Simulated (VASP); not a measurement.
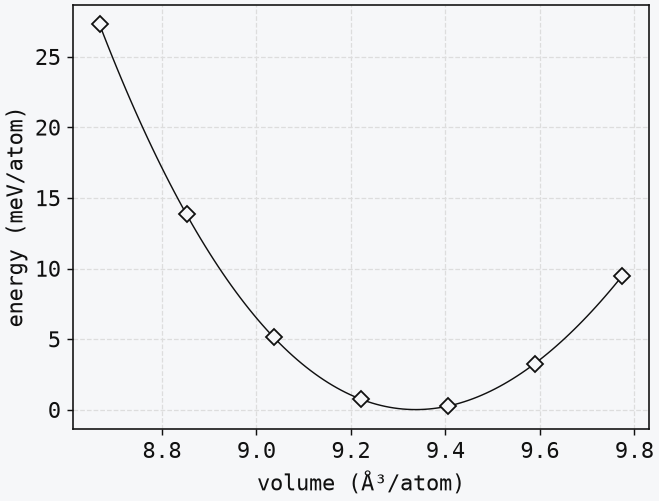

The plot gives the computed energy against volume.

Method: plane-wave DFT, no spin polarisation; energies at scaled volumes of the given cell, shape and fractions fixed, counted from the fit's minimum, third-order Birch-Murnaghan fit (VASP 6.6.1). Level: PBEsol.

Question: For which of these solids was it computed?
A. Ta₂N, P-3m1 (No. 164)
B. GaN, P6_3mc (No. 186)
C. MgO, Fm-3m (No. 225)

Answer: C, MgO: energy from 0.25 meV/atom to 27.30 meV/atom, V0 9.337 Å³/atom, B0 160 GPa. The others give: Ta₂N, energy from 1.23 meV/atom to 91.22 meV/atom, V0 13.22 Å³/atom, B0 303 GPa; GaN, energy from 0.15 meV/atom to 31.29 meV/atom, V0 11.37 Å³/atom, B0 188 GPa.

For GaN, limits of the calculation: the atomic fractions, and in a volume scan the shape, are frozen while scaling, which makes layered, chain and framework solids too stiff.

For Ta₂N, limits of the calculation: the atomic fractions, and in a volume scan the shape, are frozen while scaling, which makes layered, chain and framework solids too stiff.

Time and hardware: 22 timed runs behind this (inputs of 2 to 4 atoms) took 6.9 s to 4.1 min of wall time each (median 23 s), on one MPI rank of Intel Xeon 6975P-C (Granite Rapids) or Intel Xeon Platinum 8488C (Sapphire Rapids). The hosts were shared, so the times are rough.
